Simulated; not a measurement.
Take the following structure.

```yaml
crystal:
  lattice:
    - [9.66876, 0.00000, 0.00000]
    - [0.00000, 5.51096, 0.00000]
    - [0.00000, 0.00000, 4.92964]
  atoms:
    - { symbol: Al, position: [0.83191, 0.83936, 0.43173] }
    - { symbol: Al, position: [0.66809, 0.33936, 0.43173] }
    - { symbol: Al, position: [0.83191, 0.16064, 0.93173] }
    - { symbol: Al, position: [0.66809, 0.66064, 0.93173] }
    - { symbol: O, position: [0.00000, 0.21910, 0.98913] }
    - { symbol: O, position: [0.77890, 0.88016, 0.08758] }
    - { symbol: O, position: [0.72110, 0.38016, 0.08758] }
    - { symbol: O, position: [0.77890, 0.11984, 0.58758] }
    - { symbol: O, position: [0.72110, 0.61984, 0.58758] }
    - { symbol: O, position: [0.00000, 0.78090, 0.48913] }
    - { symbol: Al, position: [0.33191, 0.33936, 0.43173] }
    - { symbol: Al, position: [0.16809, 0.83936, 0.43173] }
    - { symbol: Al, position: [0.33191, 0.66064, 0.93173] }
    - { symbol: Al, position: [0.16809, 0.16064, 0.93173] }
    - { symbol: O, position: [0.50000, 0.71910, 0.98913] }
    - { symbol: O, position: [0.27890, 0.38016, 0.08758] }
    - { symbol: O, position: [0.22110, 0.88016, 0.08758] }
    - { symbol: O, position: [0.27890, 0.61984, 0.58758] }
    - { symbol: O, position: [0.22110, 0.11984, 0.58758] }
    - { symbol: O, position: [0.50000, 0.28090, 0.48913] }
```

Question: What would you see if this were drawn?

Answer: The stoichiometry is Al2O3. The symmetry is that of Cmc2_1 (No. 36), on a base-centred orthorhombic lattice. With Z = 4, the cell contains 8 Al, 12 O. The polyhedra are AlO4 tetrahedra; they share corners. The Al atoms are each bonded to four O in a distorted tetrahedral arrangement at 1.68 to 1.80 Å. O takes two kinds of site: 4a with two Al in a bent arrangement at 1.68 Å; 8b with three Al in a trigonal planar arrangement at 1.79 to 1.80 Å. The bonds build a three-dimensional framework.

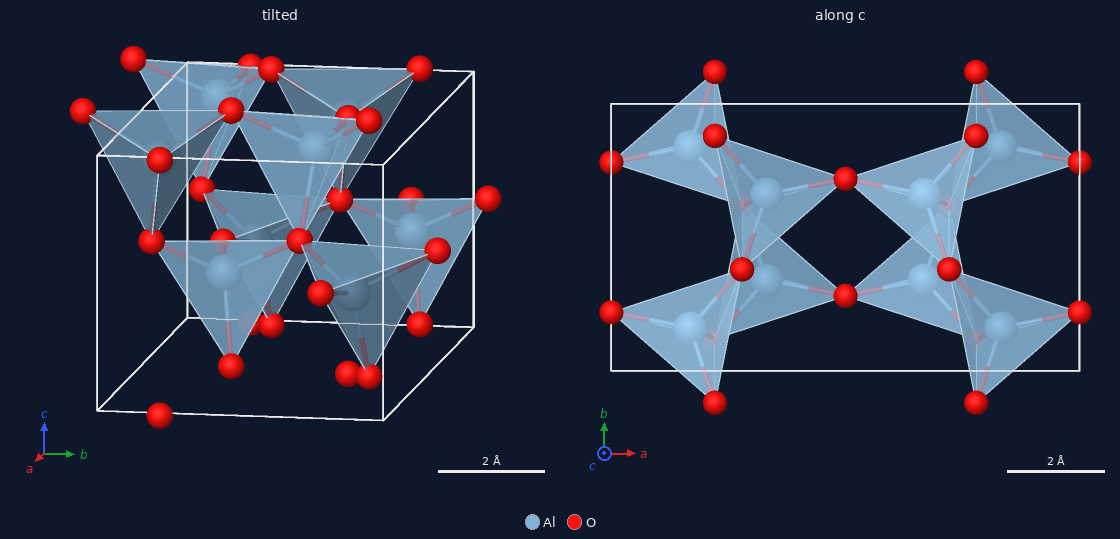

View slightly off an axis and along the c axis, drawn as a polyhedral model. Atoms at the boundary of the conventional unit cell (the box) are drawn once for each face, edge or corner they touch. A few atoms beyond the faces are included.

The model was built from a structure listed in the Materials Project. A relaxation with the program, DFT r2SCAN, scalar-relativistic, plane waves, PAW gave the geometry drawn.

A run of the r2SCAN cell relaxation behind this (10 atoms in its input) took 86 s of wall time on 2 threads of Intel Xeon Platinum 8488C (Sapphire Rapids), with a peak memory of 0.78 GiB. The command was `dft run input.yaml --threads 2 --pin off --max-ram 5120MiB --backend cpu --events-out ev --progress --plain --runs-dir out`. The host was shared, so the time is rough. The program was a development build.
